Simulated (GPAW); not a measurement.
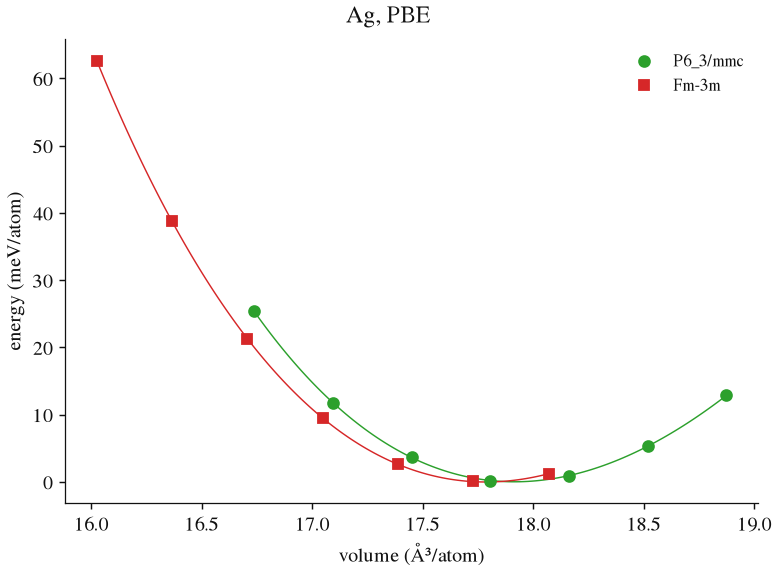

The picture above shows the energy against volume, with one curve for each structure, for Ag. Each energy curve has its own zero, so the curves don't rank the structures.

Calculation (GPAW 26.7.0): PAW DFT in plane waves, on a grid or in atomic orbitals, no spin polarisation; energies at scaled volumes of the given cell, shape and fractions fixed, counted from the fit's minimum, third-order Birch-Murnaghan fit. Level: PBE.

```tsv
setting	value
occupations	Fermi–Dirac
smearing width	0.05 eV
potentials	GPAW PAW data sets (gpaw data 1.2.1)
wave cutoff	600 eV
```

Settings that differ: P6_3/mmc: k mesh 10×10×6; Fm-3m: k mesh 11×11×11.

The numbers behind the figure:

P6_3/mmc:
| volume (Å³/atom) | energy (meV/atom) |
| --- | --- |
| 16.74 | 25.37 |
| 17.09 | 11.79 |
| 17.45 | 3.62 |
| 17.81 | 0.19 |
| 18.16 | 0.92 |
| 18.52 | 5.29 |
| 18.87 | 12.84 |

Fm-3m:
| volume (Å³/atom) | energy (meV/atom) |
| --- | --- |
| 16.03 | 62.65 |
| 16.37 | 38.74 |
| 16.71 | 21.29 |
| 17.05 | 9.48 |
| 17.39 | 2.62 |
| 17.73 | 0.05 |
| 18.07 | 1.23 |

Note: the atomic fractions, and in a volume scan the shape, are frozen while scaling, which makes layered, chain and framework solids too stiff.

Of two timed runs behind this (PBE equation of state), the shorter took 90 s of wall time and the longer 5.6 min, on one thread of Arm Neoverse V1. The hosts were shared with other jobs, which can slow a run.
